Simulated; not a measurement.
System: Bi$_{2}$S.

```yaml
crystal:
  lattice:
    - [7.43925, 0.00000, -0.08936]
    - [0.00000, 12.07775, 0.00000]
    - [-1.09832, 0.00000, 4.04102]
  atoms:
    - { symbol: Bi, position: [0.01097, 0.84794, 0.01293] }
    - { symbol: Bi, position: [0.98903, 0.34794, 0.48707] }
    - { symbol: Bi, position: [0.98903, 0.15206, 0.98707] }
    - { symbol: Bi, position: [0.01097, 0.65206, 0.51293] }
    - { symbol: Bi, position: [0.37671, 0.87736, 0.69012] }
    - { symbol: Bi, position: [0.62329, 0.37736, 0.80988] }
    - { symbol: Bi, position: [0.62329, 0.12264, 0.30988] }
    - { symbol: Bi, position: [0.37671, 0.62264, 0.19012] }
    - { symbol: S, position: [0.33330, 0.40825, 0.16891] }
    - { symbol: S, position: [0.66670, 0.90825, 0.33109] }
    - { symbol: S, position: [0.66670, 0.59175, 0.83109] }
    - { symbol: S, position: [0.33330, 0.09175, 0.66891] }
```

Space group P2₁/c; a cell that goes back to a database of computed crystals (as listed there, or changed since), not necessarily the ambient phase; started from the database_14 prototype, which need not be the ambient phase.

Theory: DFT PBE, scalar-relativistic, plane waves, PAW.

Question: Predict the valence pseudo-density and electron localisation function between the atoms.

Answer: Bi–S (2.97 Å): the density is about 0.24 e/Å³ at the midpoint; the ELF peaks at about 0.85 in the valence shell of S, 0.8 Å from its nucleus, and drops to about 0.30 between the two atoms.

Question: Does the calculation give a band gap?

Answer: It is gapless in this calculation (a metal or semimetal).

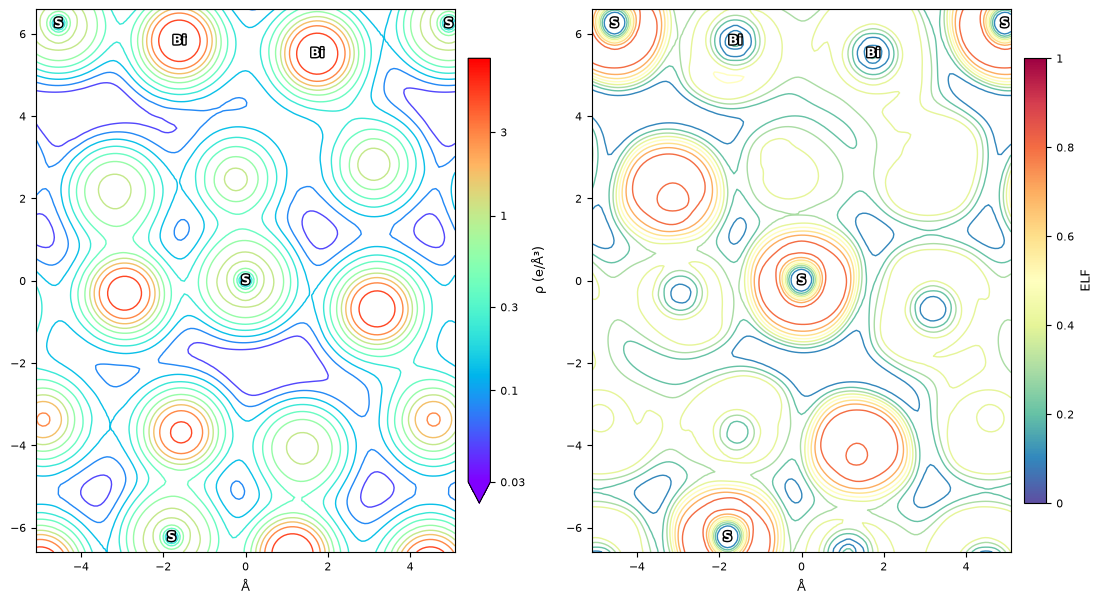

Computed valence pseudo-density and electron localisation function on the (111) plane of the conventional cell, in this order. Atoms just off the plane (Bi, 0.3 Å away and S, 0.5 Å away) can leave unmarked features too.

The PBE cell relaxation behind this (12 atoms in its input) took 37 min of wall time on one thread of Arm Neoverse V2, with a peak memory of 2 GiB. Launch command: `dft run input.yaml --threads 1 --pin off --max-ram 2560MiB --backend cpu --events-out ev --progress --plain --runs-dir out`. The host was shared, so the time is rough. The program was a development build.
